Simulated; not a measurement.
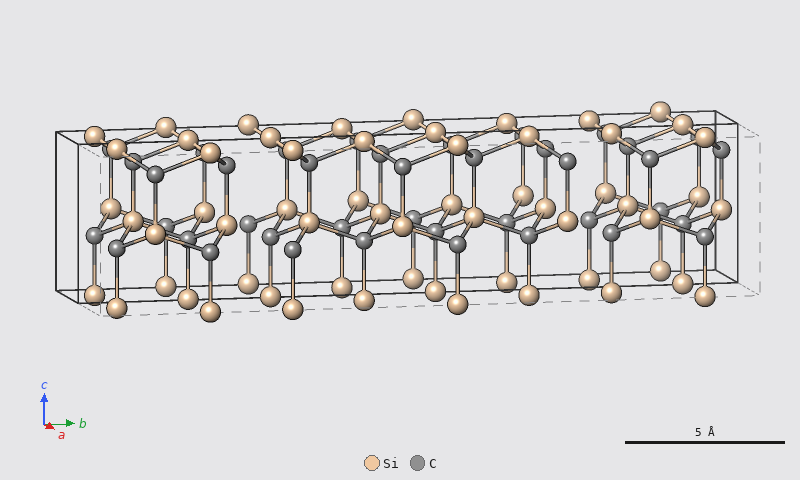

View slightly off an axis, drawn as a ball-and-stick model. The solid frame is a single conventional unit cell within a 2×1×1 block.

State composition, symmetry and coordination.

It has the composition SiC. Its lattice is base-centred orthorhombic, its space group Cmc2_1 (No. 36). With Z = 16, the cell contains 16 Si, 16 C. With all contacts inside bonding distance counted, the coordination numbers are Si 3 to 4 (mean 3.8) and C 3 to 4 (mean 3.8). The contacts within bonding distance build SiC layers parallel to (010).

The structure comes from a structure as deposited in the Crystallography Open Database. The cell was then strained or its atoms displaced on purpose. It went into a calculation with the program.

At this level of theory the run's own cell isn't at rest (force components up to 0.8 eV/Å), so its distances can differ from those at equilibrium, the more so the softer the solid.

Timing: the PBE single point behind this (16 atoms in its input) took 9.6 s of wall time on 2 threads of Intel Xeon 6975P-C (Granite Rapids), with a peak memory of 0.59 GiB. The host was shared, so the time is rough. The program was a development build.
